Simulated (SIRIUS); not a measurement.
# TiSi (Cmmm) in SIRIUS: a series of runs

Runs on TiSi. Level: PBE. Tasks: single point.

Program: SIRIUS 7.10.0. These are calculated values, not measurements. Logs are shortened: lines on timing, memory, paths and dates and some standing lists are left out, and cuts for length are marked. The log counts tension as positive stress, the text compression.

### 1 The undisturbed crystal

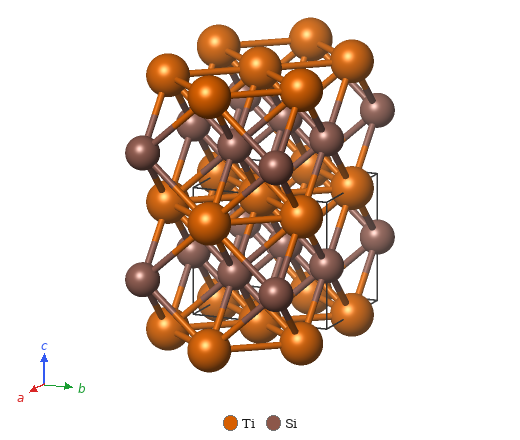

The structure, seen slightly off an axis (titanium orange, silicon brown).

The cell comes from a database or a generator and needn't be the stable form of this composition.

### 2 Single point, PBE, 14.62 Å³/atom (strain = -0.04 (shear xy))

sirius.json reads:

```json
{
  "control": {
    "processing_unit": "cpu",
    "verbosity": 2,
    "num_bands_to_print": 15,
    "print_forces": true,
    "print_stress": true
  },
  "parameters": {
    "electronic_structure_method": "pseudopotential",
    "xc_functionals": ["XC_GGA_X_PBE", "XC_GGA_C_PBE"],
    "gk_cutoff": 9.2,
    "pw_cutoff": 18.4,
    "ngridk": [5, 5, 4],
    "shiftk": [0, 0, 0],
    "smearing": "fermi_dirac",
    "smearing_width": 0.0018374661,
    "num_bands": 15,
    "num_mag_dims": 0,
    "num_dft_iter": 100,
    "energy_tol": 1e-08,
    "density_tol": 1e-06
  },
  "iterative_solver": {
    "type": "davidson",
    "min_tolerance": 1e-09,
    "tolerance_scale": [0.1, 0.25]
  },
  "mixer": {
    "type": "anderson",
    "beta": 0.7,
    "max_history": 8
  },
  "settings": {
    "tol_ne": 1e-10,
    "pseudo_grid_cutoff": 6.5
  },
  "unit_cell": {
    "lattice_vectors": [
      [3.512113601469, -4.070370975206, 0.0],
      [3.352044425672, 3.933087814663, 0.0],
      [0.0, 0.0, 7.188393456152]
    ],
    "atom_coordinate_units": "lattice",
    "atom_types": ["Ti", "Si"],
    "atom_files": {
      "Si": "Si.json",
      "Ti": "Ti.json"
    },
    "atoms": {
      "Ti": [
        [0.5, 0.5, 0.0]
      ],
      "Si": [
        [0.0, 0.0, 0.5]
      ]
    }
  }
}
```

Potentials or basis: PseudoDojo 0.4.1 PBE standard (scalar relativistic).

Launch:

```bash
$ upf_to_json Si.upf
$ upf_to_json Ti.upf
$ OMP_NUM_THREADS=1 sirius.scf --input=sirius.json --output=out.json --task=0
```

Log:

```text
[info] SIRIUS version : 7.10.0
[info] number of MPI ranks           : 1
[info] MPI grid                      : 1 1
[info] maximum number of OMP threads : 1
[fft] FFT context for density and potential
[fft] =====================================
[fft]   comm size                             : 1
[fft]   plane wave cutoff                     : 18.4
[fft]   grid size                             : 36 36 45   total : 58320
[fft]   grid limits                           : -17 18   -17 18   -22 22
[fft]   number of G-vectors within the cutoff : 10363
[fft]   local number of G-vectors             : 10363
[fft]   number of G-shells                    : 5377
[fft] FFT context for coarse grid
[fft] =====================================
[fft]   comm size                             : 1
[fft]   plane wave cutoff                     : 18.4
[fft]   grid size                             : 36 36 45   total : 58320
[fft]   grid limits                           : -17 18   -17 18   -22 22
[fft]   number of G-vectors within the cutoff : 10363
[fft]   local number of G-vectors             : 10363
[fft]   number of G-shells                    : 5377
[unit cell] lattice vectors
[unit cell]   a1 :       3.5121136015     -4.0703709752      0.0000000000
[unit cell]   a2 :       3.3520444257      3.9330878147      0.0000000000
[unit cell]   a3 :       0.0000000000      0.0000000000      7.1883934562
[unit cell] reciprocal lattice vectors
[unit cell]   b1 :       0.9000202340     -0.7670583396      0.0000000000
[unit cell]   b2 :       0.9314351498      0.8036874472     -0.0000000000
[unit cell]   b3 :      -0.0000000000      0.0000000000      0.8740736502
[unit cell] unit cell volume :       197.37542508 [a.u.^3]
[unit cell] 1/sqrt(omega)    :         0.07117926
[unit cell] MT volume        :         0.00000000 ( 0.00%)
[unit cell] IT volume        :       197.37542508 (100.00%)
[unit cell] number of atom types : 2
[unit cell] type id : 0 symbol : Ti mt_radius :  15.850000 num_atoms : 1
[unit cell] type id : 1 symbol : Si mt_radius :  15.090000 num_atoms : 1
[unit cell] total number of atoms : 2
[unit cell] number of symmetry classes : 2
[unit cell] number of PAW atoms : 0
[unit cell] atom id  type id  class id             position                      vector_field
[unit cell] ------------------------------------------------------------------------------------------
[unit cell]      0        0        0      0.50000   0.50000   0.00000      0.00000   0.00000   0.00000
[unit cell]      1        1        1      0.00000   0.00000   0.50000      0.00000   0.00000   0.00000
[unit cell] atom id         position (Cartesian, a.u.)
[unit cell] ---------------------------------------------
[unit cell]      0       3.432079   -0.068642    0.000000
[unit cell]      1       0.000000    0.000000    3.594197
[unit cell] class id : 0 atom id : 0
[unit cell] class id : 1 atom id : 1
[unit cell] minimum bond length:     4.970124
[unit cell] total number of pseudo wave-functions: 14
[sym] space group number   : 10
[sym] international symbol : P2/m
[sym] Hall symbol          : -P 2y
[sym] space group transformation matrix :
[sym]  -0.0000 -1.0000  0.0000
[sym]   0.0000  0.0000  1.0000
[... 212 lines left out ...]
[find] iteration : 2, RMS : 2.687020369334e-03, energy difference : 9.048806057805e-04
[find] Hartree energy of density residual : 2.753509753669e-03
[find] | SCF iteration   3 out of 100|
[diagonalize] iterative solver tolerance (occupied, empty): 4.32917e-05 4.32917e-05
[diagonalize] average number of iterations: 2.46154
[find] Total energy                   :     -63.62204654 (Ha),    -127.24409307 (Ry)
[find] Free energy (E-TS)             :     -63.62265802 (Ha),    -127.24531604 (Ry)
[find] band gap (eV)                  :       0.00000000
[find] Efermi                         :       0.48423779
[find] iteration : 3, RMS : 2.243655953627e-03, energy difference : -1.706206512075e-03
[find] Hartree energy of density residual : 3.018165867828e-03
[find] | SCF iteration   4 out of 100|
[diagonalize] iterative solver tolerance (occupied, empty): 1.08229e-05 1.08229e-05
[... 38 lines left out ...]
[find] Free energy (E-TS)             :     -63.62316171 (Ha),    -127.24632342 (Ry)
[find] band gap (eV)                  :       0.00000000
[find] Efermi                         :       0.48798483
[find] iteration : 8, RMS : 1.747523168151e-06, energy difference : -6.413198860855e-08
[find] Hartree energy of density residual : 4.551301784540e-10
[find] | SCF iteration   9 out of 100|
[diagonalize] iterative solver tolerance (occupied, empty): 1.05693e-08 1.05693e-08
[diagonalize] average number of iterations: 2.53846
[find] Total energy                   :     -63.62246723 (Ha),    -127.24493445 (Ry)
[find] Free energy (E-TS)             :     -63.62316172 (Ha),    -127.24632344 (Ry)
[find] band gap (eV)                  :       0.00000000
[find] Efermi                         :       0.48798417
[find] iteration : 9, RMS : 1.901167274754e-06, energy difference : -9.454637961426e-09
[find] Hartree energy of density residual : 8.053276959492e-10
[find] bands are converged : true
[find] iterative solver converged : false
[find] +------------------------------+
[find] | SCF iteration  10 out of 100|
[find] +------------------------------+
[diagonalize] iterative solver tolerance (occupied, empty): 2.64232e-09 2.64232e-09
[diagonalize] average number of iterations: 2.92308
[diagonalize] Lowest band energies
[diagonalize] ik:    0   -1.592297   -0.725017   -0.711501   -0.705864    0.061442    0.403592    0.430555    0.449518    0.551368    0.579175    0.598434    0.669096    0.723751    0.726322    0.802745
[diagonalize] ik:    1   -1.591579   -0.724249   -0.717353   -0.705772    0.089342    0.411603    0.413959    0.436675    0.575584    0.575753    0.579780    0.588119    0.722689    0.749386    0.878861
[diagonalize] ik:    2   -1.590410   -0.726891   -0.723000   -0.705281    0.166472    0.302359    0.387661    0.454905    0.560691    0.581493    0.611401    0.656758    0.685975    0.785301    0.798084
[diagonalize] ik:    3   -1.591211   -0.723956   -0.714922   -0.710241    0.091804    0.415588    0.422472    0.442955    0.564579    0.568617    0.593532    0.597641    0.705272    0.726205    0.861096
[diagonalize] ik:    4   -1.590475   -0.723165   -0.717162   -0.713943    0.127095    0.407737    0.417422    0.430476    0.533558    0.565812    0.588837    0.606815    0.655804    0.732442    0.904556
[diagonalize] ...
[diagonalize] ik:   34   -1.589385   -0.727593   -0.723379   -0.709409    0.190923    0.344949    0.368439    0.455192    0.545228    0.550304    0.555406    0.619918    0.721464    0.752374    0.883514
[diagonalize] ik:   35   -1.588707   -0.726882   -0.722606   -0.715073    0.221016    0.341235    0.377093    0.482195    0.505721    0.548387    0.569901    0.605539    0.664142    0.722182    0.847855
[diagonalize] ik:   36   -1.587653   -0.726035   -0.722959   -0.721480    0.290141    0.329216    0.361687    0.438459    0.550090    0.566369    0.583391    0.623298    0.644336    0.690207    0.741508
[diagonalize] ik:   37   -1.587684   -0.726099   -0.722430   -0.721560    0.257455    0.353575    0.378201    0.447882    0.544785    0.568146    0.570505    0.600231    0.675704    0.686731    0.733537
[diagonalize] ik:   38   -1.588757   -0.726564   -0.722736   -0.714636    0.205525    0.361025    0.364663    0.477519    0.545145    0.550253    0.573352    0.584543    0.686136    0.734728    0.809254
[find] Charges and magnetic moments
[find] --------------------------------------------------------------------------------
[find] total charge          : 16.000000
[find] Energy
[find] --------------------------------------------------------------------------------
[find] valence_eval_sum               :      -4.71962337
[find] <rho|V^{XC}>                   :     -11.48260722
[find] <rho|E^{XC}>                   :     -10.36147084
[find] <mag|B^{XC}>                   :       0.00000000
[find] <rho|V^{H}>                    :      29.98229447
[find] one-electron contribution      :     -23.21931062 (Ha),     -46.43862123 (Ry)
[find] hartree contribution           :      14.99114723
[find] xc contribution                :     -10.36147084
[find] ewald contribution             :     -45.03285948
[find] PAW contribution               :       0.00000000
[find] smearing (-TS)                 :      -0.00069450
[find] SCF correction                 :       0.00002649
[find] Total energy                   :     -63.62246722 (Ha),    -127.24493444 (Ry)
[find] Free energy (E-TS)             :     -63.62316172 (Ha),    -127.24632345 (Ry)
[find] band gap (eV)                  :       0.00000000
[find] Efermi                         :       0.48797934
[find] iteration : 10, RMS : 9.216712991205e-07, energy difference : 4.431242928149e-09
[find] Hartree energy of density residual : 3.038981452249e-10
[find] bands are converged : true
[find] iterative solver converged : true
[find] converged after 11 SCF iterations!
[find] Charges and magnetic moments
[find] --------------------------------------------------------------------------------
[find] total charge          : 16.000000
[find] Energy
[find] --------------------------------------------------------------------------------
[find] valence_eval_sum               :      -4.71962337
[find] <rho|V^{XC}>                   :     -11.48260722
[find] <rho|E^{XC}>                   :     -10.36147084
[find] <mag|B^{XC}>                   :       0.00000000
[find] <rho|V^{H}>                    :      29.98229447
[find] one-electron contribution      :     -23.21931062 (Ha),     -46.43862123 (Ry)
[find] hartree contribution           :      14.99114723
[find] xc contribution                :     -10.36147084
[find] ewald contribution             :     -45.03285948
[find] PAW contribution               :       0.00000000
[find] smearing (-TS)                 :      -0.00069450
[find] SCF correction                 :       0.00002649
[find] Total energy                   :     -63.62246722 (Ha),    -127.24493444 (Ry)
[find] Free energy (E-TS)             :     -63.62316172 (Ha),    -127.24632345 (Ry)
[find] band gap (eV)                  :       0.00000000
[find] Efermi                         :       0.48797934
[ground_state] === stress tensor components [kbar] ===
[ground_state] === stress_kin ===
[ground_state] -25228.899235 -111.120220    0.000000
[ground_state]  -111.120220-25288.752706    0.000000
[ground_state]     0.000000    0.000000-24748.722614
[ground_state] === stress_har ===
[ground_state] -9553.990977 -454.912393    0.000000
[ground_state]  -454.912393-10052.352599    0.000000
[ground_state]     0.000000    0.000000-2739.635968
[ground_state] === stress_ewald ===
[ground_state] 19855.303273 -754.331342    0.000000
[ground_state]  -754.33134219653.879168    0.000000
[ground_state]     0.000000    0.00000027617.325036
[ground_state] === stress_vloc ===
[ground_state] 13463.333466 1236.692961    0.000000
[ground_state]  1236.69296114149.566949    0.000000
[ground_state]     0.000000    0.000000-1307.335190
[ground_state] === stress_xc ===
[ground_state]  1832.224364   -1.772002    0.000000
[ground_state]    -1.772002 1833.206278    0.000000
[ground_state]     0.000000    0.000000 1836.651743
[ground_state] === stress_core ===
[ground_state]  2810.520551    0.180062    0.000000
[ground_state]     0.180062 2804.040076    0.000000
[ground_state]     0.000000    0.000000 2814.349907
[ground_state] === stress_nonloc ===
[ground_state] -3205.153141   48.657758    0.000000
[ground_state]    48.657758-3104.928010    0.000000
[ground_state]     0.000000    0.000000-3453.271521
[ground_state] === stress_us_nl ===
[ground_state] -3205.153141   48.657758    0.000000
[ground_state]    48.657758-3104.928010    0.000000
[ground_state]     0.000000    0.000000-3453.271521
[ground_state] === stress_total ===
[ground_state]   -26.661699  -36.605175    0.000000
[ground_state]   -36.605175   -5.340843    0.000000
[ground_state]     0.000000    0.000000   19.361395
[ground_state] ==== total Forces in Ha/bohr =====
[ground_state] atom:    0, force:       0.0000000      0.0000000      0.0000000
[... 14 lines left out ...]
[ground_state] atom:    0, force:       0.0000000      0.0000000      0.0000000
[ground_state] atom:    1, force:       0.0000000      0.0000000      0.0000000
[~DFT_ground_state] local op. applied: 15123
[~DFT_ground_state] evp. work count: 4105.48
[~DFT_ground_state] number of iterative solver steps: 1236
```

Run time: 32 s. Hardware: 1 thread of Arm Neoverse V1, shared host; peak memory 0.36 GiB.

What came out:

* Free energy: -1731.2744 eV
* Pressure: 0.4 GPa
* Band gap on the k mesh: none (metal or under the smearing width)

Caveat: the k mesh is coarse (spacing up to 0.46 Å⁻¹), so the values aren't converged.

### 3 Single point, PBE, 14.63 Å³/atom (strain = -0.02 (shear xy))

Changes to sirius.json since step 2:

```diff
@@ -39,6 +39,7 @@
     "lattice_vectors": [
-      [3.512113601469, -4.070370975206, 0.0],
-      [3.352044425672, 3.933087814663, 0.0],
-      [0.0, 0.0, 7.188393456152]
+      [0.652157290354, -0.758083681817, 0.0],
+      [0.637124544901, 0.745190863465, 0.0],
+      [0.0, 0.0, 1.350182363378]
     ],
+    "lattice_vectors_scale": 5.3240167041,
     "atom_coordinate_units": "lattice",
```

Potentials or basis: PseudoDojo 0.4.1 PBE standard (scalar relativistic).

Launch:

```bash
$ upf_to_json Si.upf
$ upf_to_json Ti.upf
$ OMP_NUM_THREADS=1 sirius.scf --input=sirius.json --output=out.json --task=0
```

Run time: 34 s. Hardware: 1 thread of Arm Neoverse V1, shared host; peak memory 0.36 GiB.

The run converged. Its results:

```
Free energy            : -1731.2846 eV
Pressure               : 0.2 GPa
Band gap on the k mesh : none (metal or under the smearing width)
```

Caveat: the k mesh is coarse (spacing up to 0.46 Å⁻¹), so the values aren't converged.
